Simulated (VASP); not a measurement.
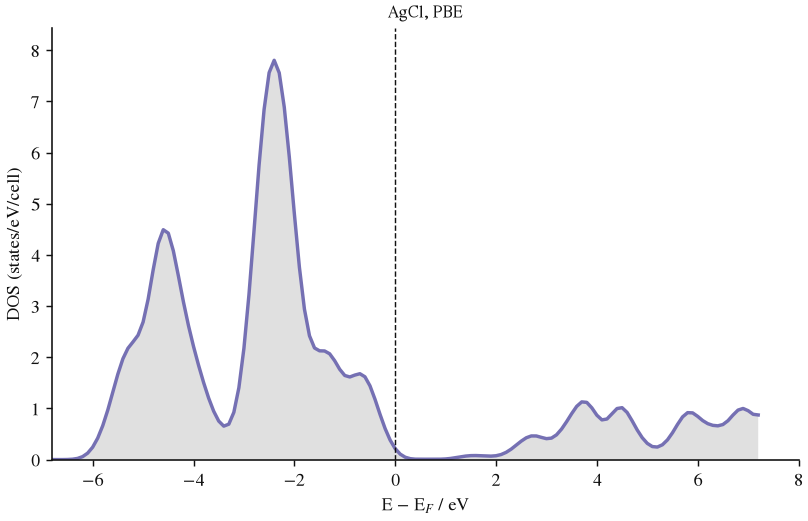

Density of states of rocksalt AgCl, space group Fm-3m (No. 225), 2 atoms in the primitive cell (cubic a = 5.445 Å). Level of theory: PBE, VASP PAW PBE potentials, release 64 (Ag, Cl), no spin polarisation, no spin-orbit coupling, 8×8×8 k mesh, 520 eV cutoff; code VASP 6.6.1. Energies are counted from the Fermi level. The DOS curve is built from the levels of the k mesh with Gaussians 0.55 eV wide, which also blur the band edges; ripples of that width can come from the mesh.

There is a gap; over the k points computed it is 0.90 eV (indirect; the smallest direct gap on the k mesh is 3.37 eV). Within the window shown, the tallest peak of the filled states lies 2.2 eV under the valence-band top, at about 7.8 states per eV and cell.

LDA, GGA and most meta-GGA functionals understate gaps. The cell is at 5 GPa in this functional. The cell was derived from a database entry in an earlier step, so it needn't be the measured one.

Timing: the PBE band structure behind this (2 atoms in its input) took 71 s on one MPI rank of AMD EPYC 9R45 (Zen 5). Command: `mpirun -np 1 vasp_std > vasp.out`. The host was shared, so the time is rough.
